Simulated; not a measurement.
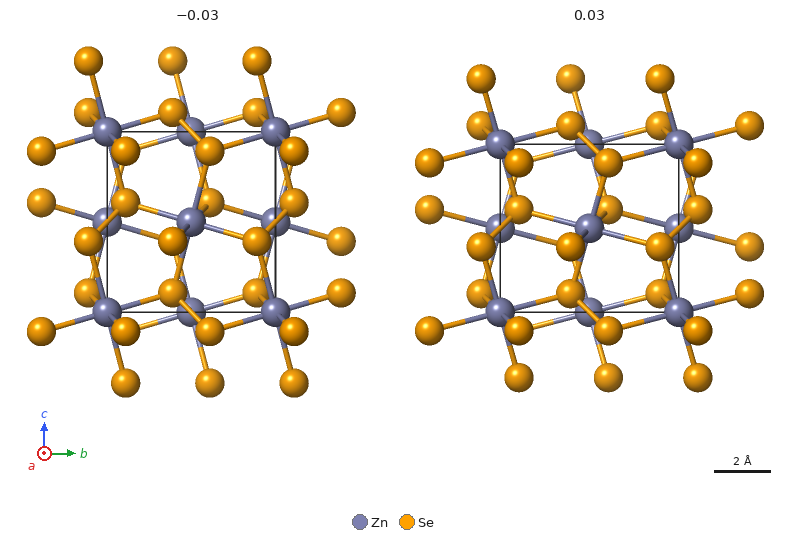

Crystalline ZnSe₂ (set up in Pa-3), under biaxial strain in the a–b plane (c and atoms relaxed), with energies (extrapolated to zero smearing) counted from the relaxed crystal, which is the row at zero. The picture shows the first and the last member. Style: ball-and-stick. Shown: the cell of the calculation, along the a axis.

Computed with an electronic-structure code: DFT r2SCAN, scalar-relativistic, plane waves, PAW. Settings: plane-wave cutoff 500 eV; k-point mesh 4 × 4 × 4; occupations gaussian; smearing width 0.02 eV; no spin polarisation; force threshold 0.008 eV/Å.

| strain | energy (meV/atom) | a (Å) | c (Å) | band gap (eV) |
| --- | --- | --- | --- | --- |
| −0.03 | 11.33 | 6.118 | 6.551 | 0.93 |
| −0.015 | ? | ? | ? | ? |
| 0.0 | 0.00 | 6.307 | 6.307 | 1.14 |
| 0.015 | 2.07 | 6.402 | 6.197 | 1.08 |
| 0.03 | 7.48 | 6.496 | 6.100 | 1.10 |

One row is withheld. What does the calculation give there?

A parabola through three neighbouring rows (−0.03, 0.0, 0.015) gives, with Lagrange weights, (0.3333)(11.33) + (1.0000)(0.00) + (−0.3333)(2.07) = 3.09 meV/atom. The calculation gives 2.55 meV/atom (a = 6.212 Å, c = 6.426 Å). The estimate is 0.54 meV/atom too high. For the gap a parabola through the rows −0.03, 0.0, 0.015 gives 1.09 eV, and the calculation 1.04 eV (semilocal gaps, lower than measured ones as a rule). From the first member to the last: Se–Zn 2.742 → 2.568 Å, Se–Zn 2.573 → 2.738 Å, Se–Zn 2.585 → 2.730 Å.

The whole series:

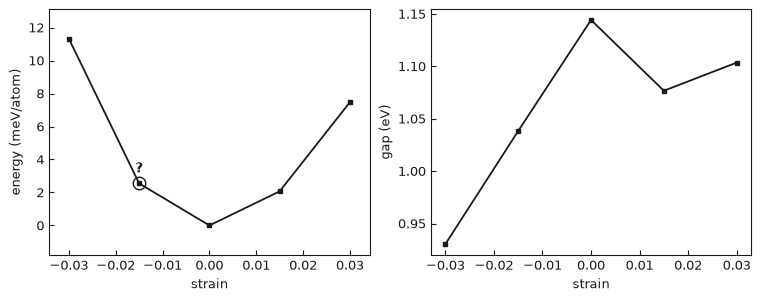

Whether another phase lies lower wasn't checked.

Wall-clock times with 12 atoms in the input, where recorded: r2SCAN single point, 47 s on 2 threads of AMD EPYC (Zen 3); r2SCAN cell relaxation (4 runs), 2 to 2.8 min each on 2 threads of virtual AMD Turin (Zen 5). Launch command: `dft run input.yaml --threads 2 --pin off --max-ram 5120MiB --backend cpu --events-out ev --progress --plain --runs-dir out`. The times give a sense of scale, and aren't a controlled comparison. The hosts were shared, so the times are rough. The program was a development build.
